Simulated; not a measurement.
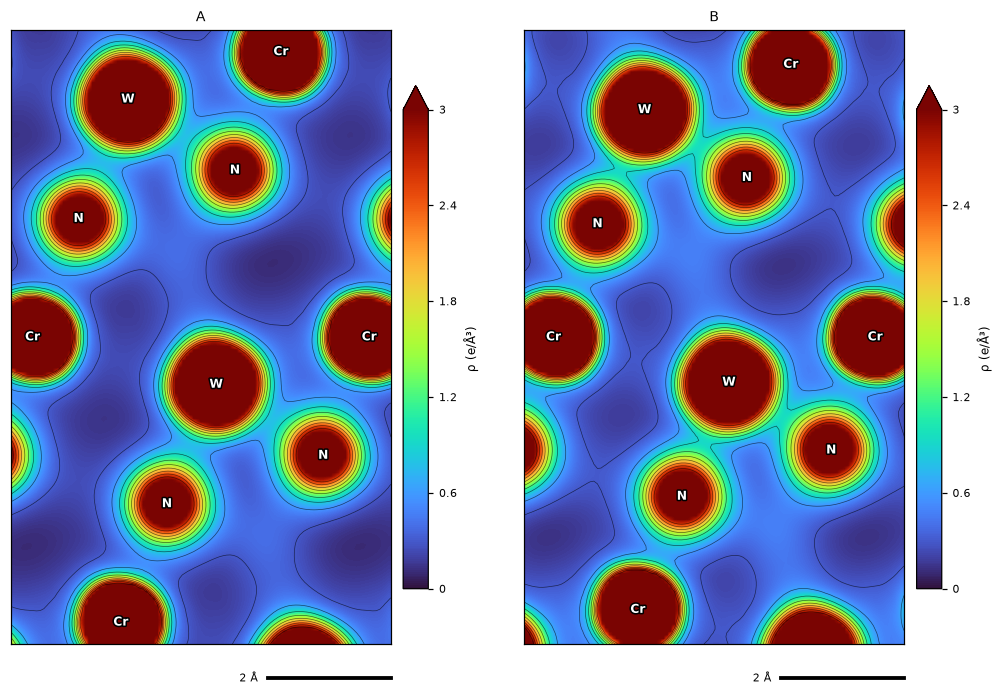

CrWN2. The valence electron density of two cells that differ in size, on the (101̄) plane of each (indices in the axes of the calculation cell), at one length scale and on one colour scale; one has 7.7 and the other 8.9 Å³ an atom.

Space group R3m; a cell that goes back to a database of computed crystals (as listed there, or changed since), not necessarily the ambient phase; the program warned that a starting moment wasn't kept; spin-polarised, but the moments vanished.

These are results of DFT, LDA, PAW with the program's default frozen-core files, scalar-relativistic, not measurements.

In a PAW calculation such maps are meaningful between the atoms, not at the nuclei.

The larger cell:

```
CELL_PARAMETERS angstrom
2.79859 0.00000 0.00000
-1.39930 0.80788 5.22075
1.39930 -2.42365 0.00000
ATOMIC_POSITIONS crystal
Cr 0.16791 0.50372 0.16791
W 0.00161 0.00484 0.00161
N 0.58305 0.74915 0.58305
N 0.75263 0.25790 0.75263
```

The smaller cell: a = 2.674 Å, b = 5.222 Å, c = 2.674 Å, α = 104.84°, β = 60.00°, γ = 104.84°.

> Which panel shows the smaller cell, and what does the compression change?

Panel B is the smaller cell, by 13 % in volume. From the larger cell to the smaller, the shortest Cr–W contact goes from 2.60 to 2.49 Å, and the density at its midpoint from 0.4 to 0.49 e/Å³; W–N goes from 2.09 to 1.99 Å, and the density at its midpoint from 0.8 to 0.99 e/Å³; Cr–N goes from 2.06 to 1.97 Å, and the density at its midpoint from 0.55 to 0.67 e/Å³; the pressure goes from 2.0 to 79 GPa.

Run times: of two timed runs behind this (inputs of 4 atoms), the shorter took 24 s of wall time and the longer 38 s, on 2 threads of Intel Xeon Platinum 8488C (Sapphire Rapids). Launch command: `dft run input.yaml --threads 2 --pin off --max-ram 6144MiB --backend cpu --events-out ev --progress --plain --runs-dir out`. The hosts were shared, so the times are rough. The program was a development build.
